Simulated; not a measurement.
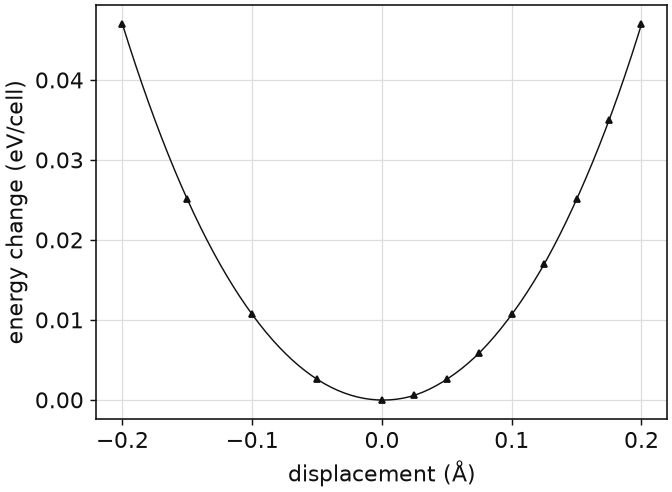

The plot gives the computed energy change against displacement.

How it was computed, with an electronic-structure code: all atoms of one element of a crystal moved along a line, all else fixed, by plane-wave density functional theory with PAW datasets, free energies less that of the undisturbed cell, pressure positive in compression; scalar-relativistic. Level: PBEsol, no spin polarisation.

### For which of these solids was it computed?
A. NaF, Fm-3m (No. 225), 12.5 Å³/atom, moved element F, direction [0.0, 0.0, 1.0]
B. MgO₂, R-3m (No. 166), 10.0 Å³/atom, moved element O, direction [0.70711, 0.70711, 0.0]
C. Ti₃Al, P-6m2 (No. 187), 16.6 Å³/atom, moved element Al, direction [0.0, 1.0, 0.0]

A, NaF: energy change from 0.0000 eV/cell to 0.0470 eV/cell. The others give: Ti₃Al, energy change from 0.0000 eV/cell to 0.1176 eV/cell; MgO₂, energy change from 0.0000 eV/cell to 0.4100 eV/cell.

For NaF, limits of the calculation: reference crystal is not relaxed.

Run times: 27 of the runs behind this (PBEsol single point; inputs of 2 to 4 atoms) took 0.83 to 36 s of wall time each (median 21 s), on one thread of Arm Neoverse V1 or Intel Xeon Platinum 8488C (Sapphire Rapids). The hosts were shared, and the program was a development build.
